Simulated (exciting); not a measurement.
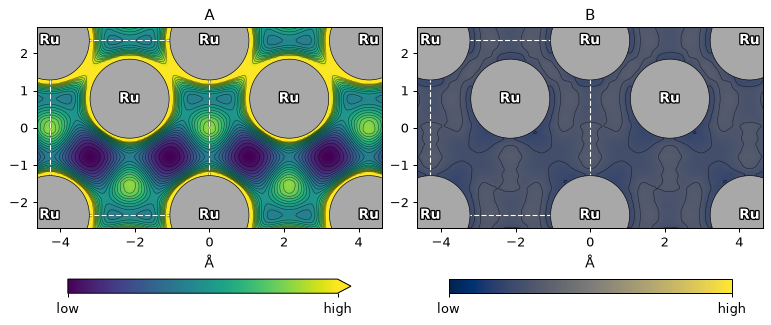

Ru: 2 fields on the (110) plane of the conventional cell, with unlabelled colour scales. Grey discs cover the atomic cores.

Space group P6₃/mmc; spin-polarised.

The calculation used Kohn-Sham DFT of a periodic cell, LDA, all-electron LAPW+lo, shipped species files (exciting).

**Which field does each panel show? The fields are: electron density and electron localisation function.**

Panel A: electron density. Panel B: electron localisation function. From the grid: Ru–Ru (2.65 Å): the density is about 0.44 e/Å³ at the midpoint; the ELF is about 0.35 at the midpoint: no localised pair shows between them.

Timing: the LDA band structure behind this (2 atoms in its input) needed 6.2 min of wall time on one thread of Arm Neoverse V1. Launch command: `OMP_NUM_THREADS=1 exciting_smp`. The host was shared with other jobs, which can slow a run.
